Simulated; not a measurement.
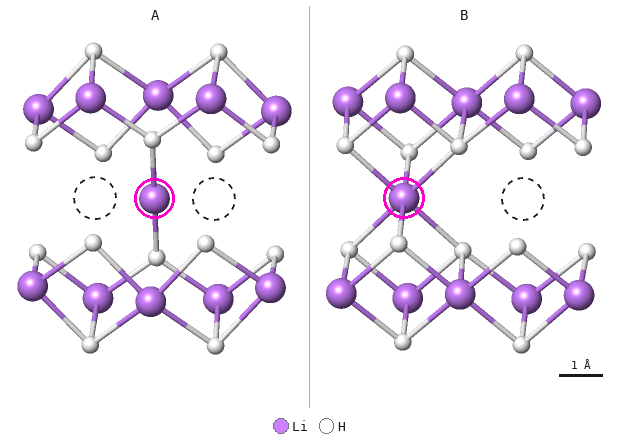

A vacancy jump of lithium in LiH (Fm-3m phase), in a cell of charge −1 (on a uniform background) with 15 atoms, whose images lie 5.7 Å apart. One frame is the relaxed vacancy; in the other the neighbouring Li atom (ringed) was set half-way along its jump of 2.83 Å and all atoms were relaxed in the symmetry of that start. Dashed circles mark empty sites. Style: ball-and-stick. Shown: the slice 3.8 Å thick through the jump, out to 3.8 Å from its middle, across the jump.

All numbers below come from DFT PBE, scalar-relativistic, plane waves, PAW. Settings: plane-wave cutoff 420 eV; k-point mesh 4 × 4 × 4; occupations gaussian; smearing width 0.05 eV; no spin polarisation; atoms relaxed in a fixed cell; force threshold 0.02 eV/Å.

Q: What does the half-way point cost?

A: Frame A is the half-way start after relaxation. It lies 0.52 eV above the relaxed vacancy. The atom stays half-way, on the straight line. The symmetry of the start was kept and can hold it there, so for a path with one hump at the middle this is the barrier or an upper bound to it. There it has 2 H as nearest neighbours, the closest at 1.67 Å. The gap on the mesh is 3.04 eV with the relaxed vacancy and 2.84 eV half-way.

Limits of the set-up: the periodic images lie only 5.7 Å apart, so the values are limited by the cell's size; the cell is charged, on a uniform background, and energies carry no finite-size correction.

Time and hardware: of two of the runs behind this (PBE relaxation; inputs of 15 atoms), the shorter needed 2.4 s of wall time and the longer 5.9 s, on 4 threads of Arm Neoverse V1. Launch command: `dft run input.yaml --threads 4 --pin off --max-ram 9216MiB --backend cpu --events-out ev --progress --plain --runs-dir out`. The hosts were shared with other jobs. The program was a development build.
